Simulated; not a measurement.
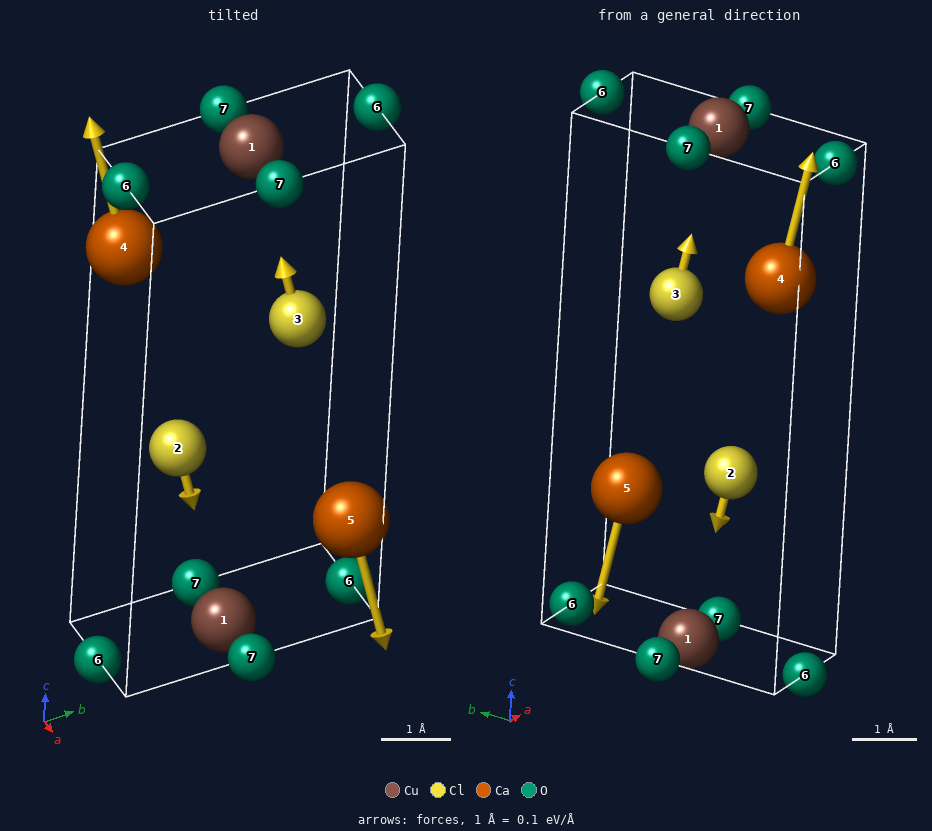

The figure gives a spheres-only picture of the atoms, viewed slightly off an axis and from a general direction. The simulation cell is drawn as a box. The arrows are the computed forces on the atoms.

System: Ca2CuCl2O2. Results below were computed with DFT, PAW plane waves, r2SCAN; the settings were a basis cut at 500 eV, 9×9×9 k-mesh, Fermi-Dirac smearing of 0.1 eV, no spin polarisation.

Q: Do the forces show a relaxed structure?

A: No. The atoms still feel forces of up to about 0.16 eV/Å, above a usual threshold of 0.01 to 0.03 eV/Å.

Q: Find the atom with the largest force.

A: Ca4 and Ca5, about 0.16 eV/Å.

The geometry is that of a structure as deposited in the Crystallography Open Database, scaled to 101.8 % of the listed volume, without relaxation. An electronic-structure calculation with the program was run on it.

Timing: the run behind this (7 atoms in its input) needed 72 s on one thread (processor not recorded). The program was a development build.
